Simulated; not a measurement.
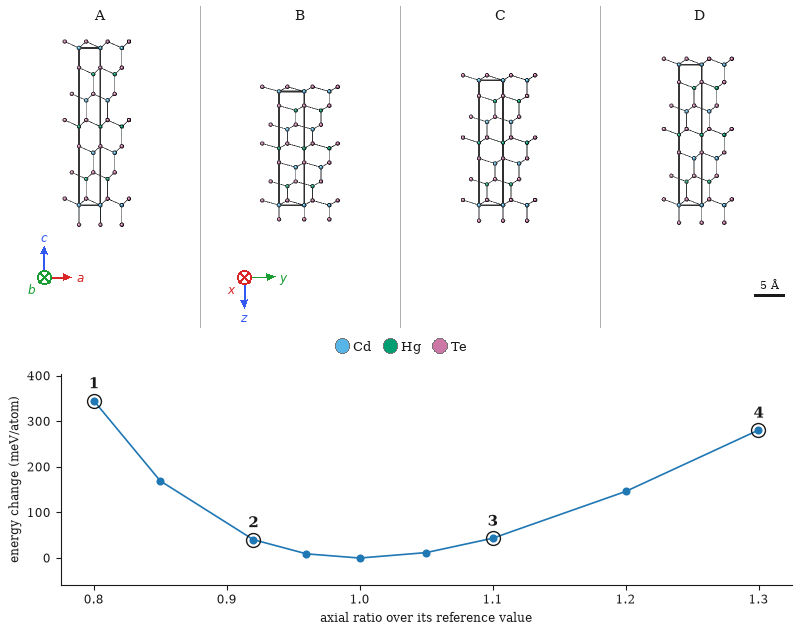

A crystal of CdHgTe$_{2}$ (R3m): the ratio of the cell's length along z to its lengths across, counted as 1 for the reference, is changed at fixed volume (a c/a path), with the atoms kept at their fractional coordinates. x, y and z are the Cartesian axes of the input. The frames are shuffled; the numbered points of the plot belong to them. The picture is a ball-and-stick view of the conventional cell (3 times the calculation's cell), repeated 2 × 2 × 1 with one cell outlined, seen along the b axis. Lengths and directions refer to the drawn axes.

Theory: DFT PBEsol, scalar-relativistic, plane waves, PAW. Settings: plane-wave cutoff 420 eV; k-point mesh 12 × 12 × 12; occupations gaussian; smearing width 0.15 eV; no spin polarisation. Energies (free energies at the smearing named) are counted from the relaxed crystal.

**Match the frames to the points.**

Point 1 is frame B (the relative ratio 0.80, 345 meV/atom); 2 is frame C (the relative ratio 0.92, 40 meV/atom); 3 is frame D (the relative ratio 1.10, 43 meV/atom); 4 is frame A (the relative ratio 1.30, 281 meV/atom). The lowest computed point lies at the relative ratio 1.00 (0 meV/atom). The distortion keeps the space group R3m. At the relative ratio 1.30 the cell of the drawing goes a 4.599 → 4.214 Å, b 4.599 → 4.214 Å, c 22.485 → 26.783 Å.

Cost: 9 of the runs behind this (PBEsol single point; inputs of 4 atoms) took 23 to 38 s of wall time each (median 26 s), on one thread of AMD EPYC 9R45 (Zen 5). Launch command: `dft run input.yaml --threads 1 --pin off --max-ram 2560MiB --backend cpu --events-out ev --progress --plain --runs-dir out`. The hosts were shared with other jobs. The program was a development build.
